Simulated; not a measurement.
# Calculations on TaF3

## 1. Relaxation

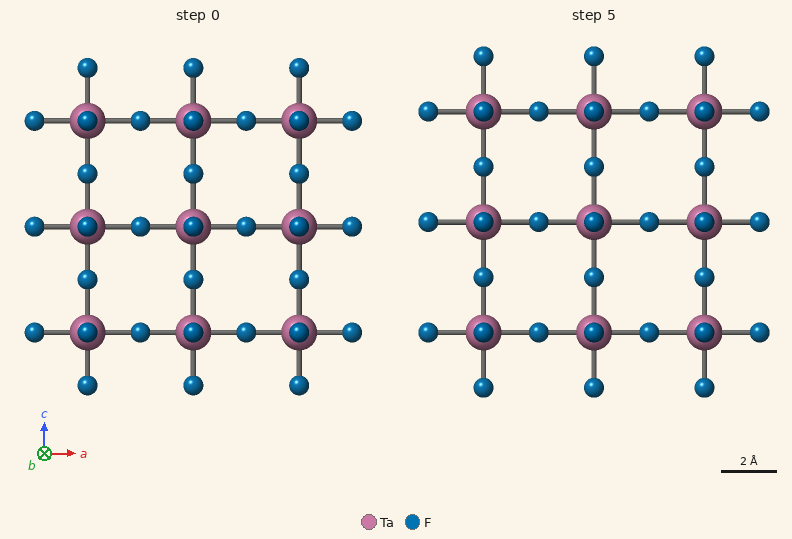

The structure of solid TaF$_{3}$ (set up in Pm-3m) (coarse preliminary run) before (left) and after (right) a relaxation, at one scale.

A ball-and-stick model of the cell of the calculation, repeated 2 × 1 × 2 with one cell outlined, seen along the b axis.

Method: DFT PBEsol, scalar-relativistic, plane waves, PAW.

Input file:
```yaml
crystal:
  lattice:
    - [3.9012, 0.0, 0.0]
    - [0.0, 3.9012, 0.0]
    - [0.0, 0.0, 3.9012]
  atoms:
    - { symbol: Ta, position: [0.0, 0.0, 0.0] }
    - { symbol: F, position: [0.5, 0.0, 0.0] }
    - { symbol: F, position: [0.0, 0.5, 0.0] }
    - { symbol: F, position: [0.0, 0.0, 0.5] }
basis:
  ecutwfc: 420
kpoints:
  mp_grid: { grid: [6, 6, 6] }
hamiltonian:
  xc: pbesol
scf:
  occupations: { method: gaussian, width: 0.1 }
output:
  forces: true
  stress: true
  eigenvalues: true
relax:
  adjacent_minimum: "off"
  f_tol: 0.05
  max_steps: 80
  cell: { stress_tol: 0.5 }
```

Q: Summarise the run.

A: After 3 accepted moves (5 points after the start) the energy has fallen by 0.471 eV per cell of the calculation. All forces vanish by symmetry, so only the cell relaxes. Pressure: 20.31 GPa at the start and 0.29 GPa at the end. The SCF was repeated twice at an unchanged geometry on a basis and grid sized afresh for the cell, which shifted the energy by 58.8 meV per cell of the calculation at most. The atoms keep their places relative to the cell (all moves are under 0.005 Å). Cell: a = b = c 3.901 → 4.072 Å (+4.4 %). Volume +13.8 %. Some distances before and after: Ta1–F2 1.951 → 2.036 Å. The space group stays Pm-3m (No. 221). The run took roughly 6 core-seconds on a shared host.

## 2. Relaxation

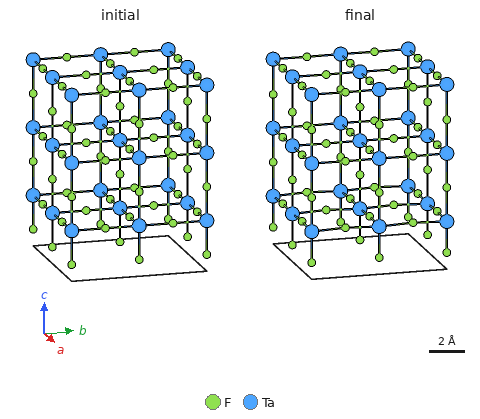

The structure of a slab of composition TaF3 (cut from the Pm-3m phase) before (left) and after (right) a relaxation, at one scale.

The picture is a ball-and-stick view of the 2 × 2 repeat of the cell, outlined in the plane, without the vacuum, seen slightly off an axis.

Case: (1 0 0) slab, atoms relaxed. The slab is the (1 0 0) face of TaF3.

These are results of an electronic-structure code, DFT PBEsol, scalar-relativistic, plane waves, PAW, not measurements. Set-up: plane-wave cutoff 420 eV; k-point mesh 9 × 9 × 1; occupations gaussian; smearing width 0.1 eV; no spin polarisation; dipole correction; atoms relaxed in a fixed cell; force threshold 0.02 eV/Å; at most 60 steps.

Summarise the run.

Answer. After 4 accepted moves (5 points after the start) the energy has fallen by 0.384 eV per cell of the calculation. Largest force component: 4.2 eV/Å at the start, 0.0081 eV/Å at the end. 1 step only repeated the SCF at the same geometry. The atom that moves furthest relative to the layer's centre is an F atom (0.12 Å along the normal (+c)). By element the largest moves are F 0.12 Å, Ta 0.05 Å. The cell stays as it was. Among the contacts that change: F–Ta 2.038 → 1.869 Å, F–Ta 2.038 → 2.121 Å, F–Ta 2.038 → 2.023 Å, F–Ta 2.038 → 2.048 Å. Bond angles that change, for instance: F–Ta–F 180.0° → 175.2°, Ta–F–Ta 180.0° → 175.2°, F–Ta–F 90.0° → 92.4°.

## 3. A change

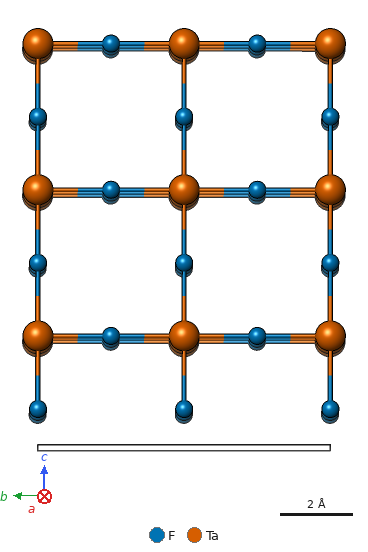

Reference structure: a (1 0 0) slab of TaF3 as cut from the relaxed bulk. The picture is a ball-and-stick view of the 2 × 2 repeat of the cell, outlined in the plane, without the vacuum, seen from a free direction.

These are results of an electronic-structure code, DFT PBEsol, scalar-relativistic, plane waves, PAW, not measurements. Settings: plane-wave cutoff 420 eV; occupations gaussian; smearing width 0.1 eV; no spin polarisation. The k-mesh is chosen for each cell (9×9×9, 9×9×1).

Change: The atoms of the slab are relaxed at the bulk's in-plane cell.

The input:
```yaml
crystal:
  lattice:
    - [4.0755138902, 0.0, 0.0]
    - [0.0, 4.0755138902, 0.0]
    - [0.0, 0.0, 25.1887847255]
  atoms:
    - { symbol: F, position: [0.0, 0.0, 0.2977515621] }
    - { symbol: Ta, position: [0.0, 0.0, 0.3786509373] }
    - { symbol: F, position: [0.5, 0.0, 0.3786509373] }
    - { symbol: F, position: [0.0, 0.5, 0.3786509373] }
    - { symbol: F, position: [0.0, 0.0, 0.4595503124] }
    - { symbol: Ta, position: [0.0, 0.0, 0.5404496876] }
    - { symbol: F, position: [0.5, 0.0, 0.5404496876] }
    - { symbol: F, position: [0.0, 0.5, 0.5404496876] }
    - { symbol: F, position: [0.0, 0.0, 0.6213490627] }
    - { symbol: Ta, position: [0.0, 0.0, 0.7022484379] }
    - { symbol: F, position: [0.5, 0.0, 0.7022484379] }
    - { symbol: F, position: [0.0, 0.5, 0.7022484379] }
basis:
  ecutwfc: 420
kpoints:
  mp_grid: { grid: [9, 9, 1] }
hamiltonian:
  xc: pbesol
scf:
  occupations: { method: gaussian, width: 0.1 }
output:
  forces: true
  eigenvalues: true
relax:
  adjacent_minimum: "off"
  f_tol: 0.02
  max_steps: 60
efield:
  axis: 3
  dipole_correction: true
```

> What is the effect?

The surface energy (mean of the two faces) falls from 0.77 to 0.59 J/m². The top spacing, between the TaF2 and F planes, goes from 2.04 to 2.11 Å (+3.6 %), the bottom one (F to TaF2) from 2.04 to 1.92 Å (−5.5 %). The cell doesn't change. The atom that moves furthest relative to the layer's centre is F1 (0.12 Å along the normal (+c)). By element the largest moves are F 0.12 Å, Ta 0.05 Å. Near-neighbour distances before and after: F–Ta 2.038 → 1.869 to 2.121 Å.

Drawn alike, the variant:

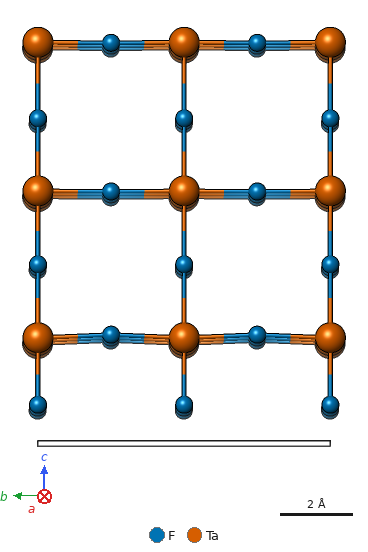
